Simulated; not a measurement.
A series of calculations on SnAu

## 1. Relaxation

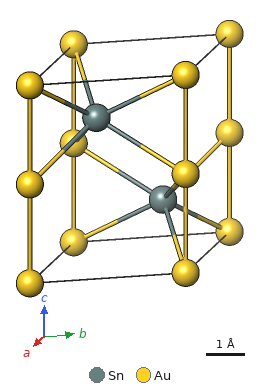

Starting structure of crystalline SnAu (set up in P6_3/mmc). The picture is a ball-and-stick view of the cell of the calculation, seen slightly off an axis.

The calculation used DFT PBEsol, scalar-relativistic, plane waves, PAW.

The input:
```yaml
crystal:
  lattice:
    - [4.3139984447, 0.0, 0.0]
    - [-2.1569992223, 3.736032245, 0.0]
    - [0.0, 0.0, 5.512]
  atoms:
    - { symbol: Sn, position: [0.3333333333, 0.6666666667, 0.25] }
    - { symbol: Sn, position: [0.6666666667, 0.3333333333, 0.75] }
    - { symbol: Au, position: [0.0, 0.0, 0.0] }
    - { symbol: Au, position: [0.0, 0.0, 0.5] }
basis:
  ecutwfc: 420
kpoints:
  mp_grid: { grid: [12, 12, 8] }
hamiltonian:
  xc: pbesol
scf:
  occupations: { method: gaussian, width: 0.1 }
output:
  forces: true
  stress: true
  eigenvalues: true
relax:
  adjacent_minimum: "off"
  f_tol: 0.005
  max_steps: 80
  cell: { stress_tol: 0.05 }
```

Command:
```bash
dft run input.yaml --threads 1 --pin off --max-ram 2560MiB --backend cpu --events-out ev --progress --plain --runs-dir out
```

### Where does the relaxation end?

After 1 accepted move (3 points after the start) the energy has fallen by 1.9 meV per atom. All forces vanish by symmetry, so only the cell relaxes. The pressure goes from 1.58 to −0.04 GPa. The line search rejected the trial step at point 1 of the run, counted from 0. The SCF was repeated once at an unchanged geometry on a basis and grid sized afresh for the cell, which shifted the energy by 0.1 meV per atom at most. The atoms keep their places relative to the cell (all moves are under 0.005 Å). The volume changes by +1.7 %, with a = b 4.314 → 4.335 Å (+0.5 %), c 5.512 → 5.553 Å (+0.7 %). Near-neighbour distances that change, for instance: Au3–Au4 2.756 → 2.776 Å, Sn1–Au3 2.846 → 2.862 Å. The space group stays P6_3/mmc (No. 194). Cost: 60 s on 1 thread of Arm Neoverse V2, on a shared host, peak memory 0.53 GiB.

## 2. Scan

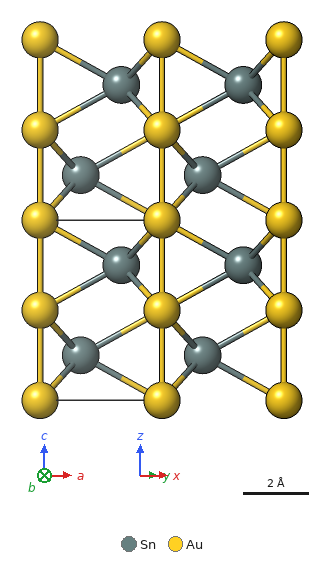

Solid SnAu (P6_3/mmc): the ratio of the cell's length along z to its lengths across, counted as 1 for the reference, is changed at fixed volume (a c/a path), with the atoms kept at their fractional coordinates. x, y and z are the Cartesian axes of the input. The picture shows the reference cell. The picture is a ball-and-stick view of the cell of the calculation, repeated 2 × 1 × 2 with one cell outlined, seen along the b axis.

Theory: DFT PBEsol, scalar-relativistic, plane waves, PAW. Set-up: plane-wave cutoff 420 eV; k-point mesh 12 × 12 × 10; occupations gaussian; smearing width 0.15 eV; no spin polarisation. Energies (free energies at the smearing named) are counted from the relaxed crystal.

Input file:
```yaml
crystal:
  lattice:
    - [4.3351223239, 0.0, 0.0]
    - [-2.1675611619, 3.754326061, 0.0]
    - [0.0, 0.0, 5.5528750111]
  atoms:
    - { symbol: Sn, position: [0.3333333333, 0.6666666667, 0.25] }
    - { symbol: Sn, position: [0.6666666667, 0.3333333333, 0.75] }
    - { symbol: Au, position: [0.0, 0.0, 0.0] }
    - { symbol: Au, position: [0.0, 0.0, 0.5] }
basis:
  ecutwfc: 420
kpoints:
  mp_grid: { grid: [12, 12, 10] }
hamiltonian:
  xc: pbesol
scf:
  occupations: { method: gaussian, width: 0.15 }
output:
  forces: true
  stress: true
  eigenvalues: true
```

Command:
```bash
dft run input.yaml --threads 1 --pin off --max-ram 2560MiB --backend cpu --events-out ev --progress --plain --runs-dir out
```

> Give the energy at each point (the relative ratio: 0.85, 0.92, 1.00, 1.10, 1.20).

| axial ratio over its reference value | ΔE (meV/atom) |
| --- | --- |
| 0.85 | 154.8 |
| 0.92 | 35.5 |
| 1.00 | 0.0 |
| 1.10 | 27.0 |
| 1.20 | 64.3 |

The lowest computed point lies at the relative ratio 1.00 (0.0 meV/atom). The end points stand at 154.8 meV/atom (0.85) and 64.3 meV/atom (1.20). The distortion keeps the space group P6_3/mmc. At the relative ratio 1.20 the cell of the drawing goes a 4.335 → 4.080 Å, b 4.335 → 4.080 Å, c 5.553 → 6.271 Å.

## 3. Scan

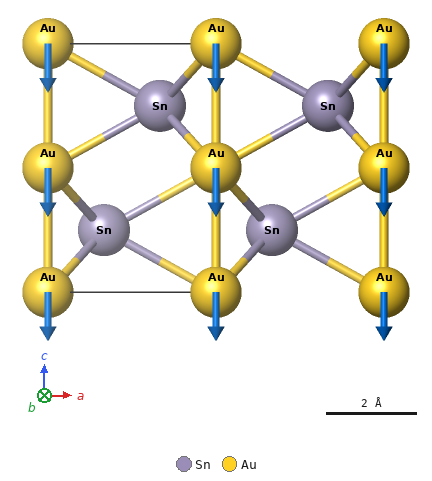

A scan of crystalline SnAu (P6_3/mmc): the whole Au sublattice is shifted rigidly, towards the nearest copy of atom 4 (Au) at 2.776 Å, all else fixed. The picture shows the reference cell. The blue arrows give the direction of positive displacement. A ball-and-stick model of the cell of the calculation, repeated 2 × 1 × 1 with one cell outlined, seen along the b axis.

Method: DFT PBEsol, scalar-relativistic, plane waves, PAW. Settings: plane-wave cutoff 420 eV; k-point mesh 12 × 12 × 10; occupations gaussian; smearing width 0.15 eV; no spin polarisation. Energies (free energies at the smearing named) are counted from the relaxed crystal.

```xyz
4
Lattice="4.3351 0.0000 0.0000 -2.1676 3.7543 0.0000 0.0000 0.0000 5.5529" Properties=species:S:1:pos:R:3 pbc="T T T"
Sn    0.0000    2.5029    1.3882
Sn    2.1676    1.2514    4.1647
Au    0.0000    0.0000    0.0000
Au    0.0000    0.0000    2.7764
```

Predict the energy profile (the displacement: −0.1000, −0.0750, −0.0500, −0.0250, 0.0000, 0.0125, 0.0250, 0.0375, 0.0500, 0.0625, 0.0750, 0.0875, 0.1000 Å).

Answer.
| displacement (Å) | ΔE (meV/cell) |
| --- | --- |
| −0.1000 | 21.5 |
| −0.0750 | 12.1 |
| −0.0500 | 5.4 |
| −0.0250 | 1.3 |
| 0.0000 | 0.0 |
| 0.0125 | 0.3 |
| 0.0250 | 1.3 |
| 0.0375 | 3.0 |
| 0.0500 | 5.4 |
| 0.0625 | 8.4 |
| 0.0750 | 12.1 |
| 0.0875 | 16.4 |
| 0.1000 | 21.5 |

Points that are alike by symmetry were computed once.

Of the computed points the lowest is at the displacement 0.00 Å, 0.0 meV/cell. At the ends of the scan the energy is 21.5 meV/cell (−0.10 Å) and 21.5 meV/cell (0.10 Å). A fit over the points gives a curvature at zero of about 4.3 eV/Å² per cell. The well is symmetric. The distortion takes the space group from P6_3/mmc to P6_3mc.

The computed profile (hollow markers are points alike by symmetry):

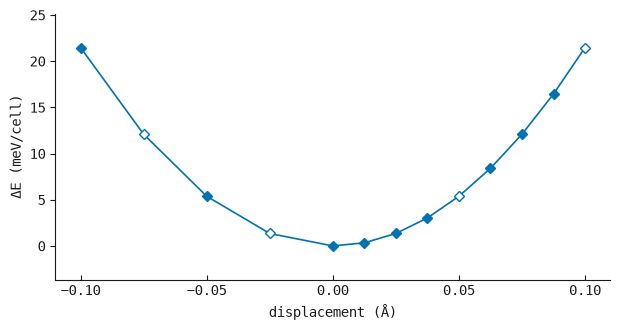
